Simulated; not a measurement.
In8Ga16CuN24 (cell with a defect), 49 atoms, a = 7.91 Å, b = 7.91 Å, c = 10.02 Å, α = 90.00°, β = 90.00°, γ = 93.92°.

The program warned that a starting moment wasn't kept; spin-polarised, but the moments vanished.

Level of theory: DFT PBE, scalar-relativistic, plane waves, PAW.

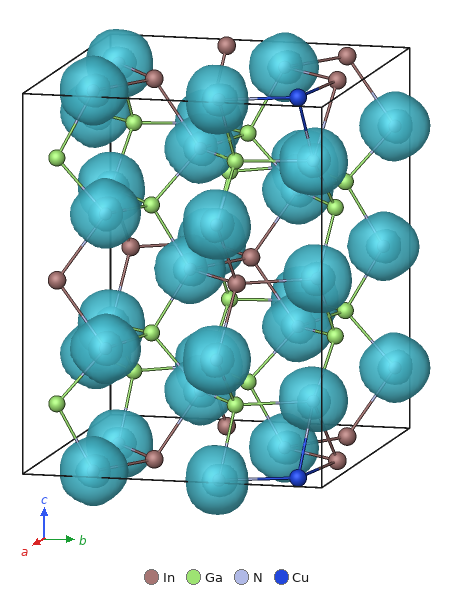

In8Ga16CuN24 (cell with a defect). Isosurface of the electron localisation function at 0.7 (cyan), seen slightly off an axis. Only the valence region is drawn (cores and ρ < 0.01 e/Å³ removed). Sticks mark near contacts.

Core electrons are frozen (PAW), and the valence fields are smoothed inside the atomic spheres.

### What do the ELF domains correspond to?

At this value the surface marks out 24 regions wrapped around N (the valence shell of each), counted in one cell of 49 atoms. Any copies at cell faces, edges or corners count once.

Values along the shortest contacts:
Ga–N (1.93 Å): the ELF peaks at about 0.85 in the valence shell of N, 0.7 Å from its nucleus, and is about 0.50 at the midpoint. Cu–N (2.06 Å): the ELF peaks at about 0.75 in the valence shell of N, 0.6 Å from its nucleus, and is about 0.20 at the midpoint.

The PBE relaxation behind this (49 atoms in its input) took 6.6 min of wall time on 4 threads of AMD EPYC 7B13 (Zen 3), with a peak memory of 3.6 GiB. The command was `dft run input.yaml --threads 4 --pin off --max-ram 10240MiB --backend cpu --events-out ev --progress --plain --runs-dir out`. The host was shared, so the time is rough. The program was a development build.
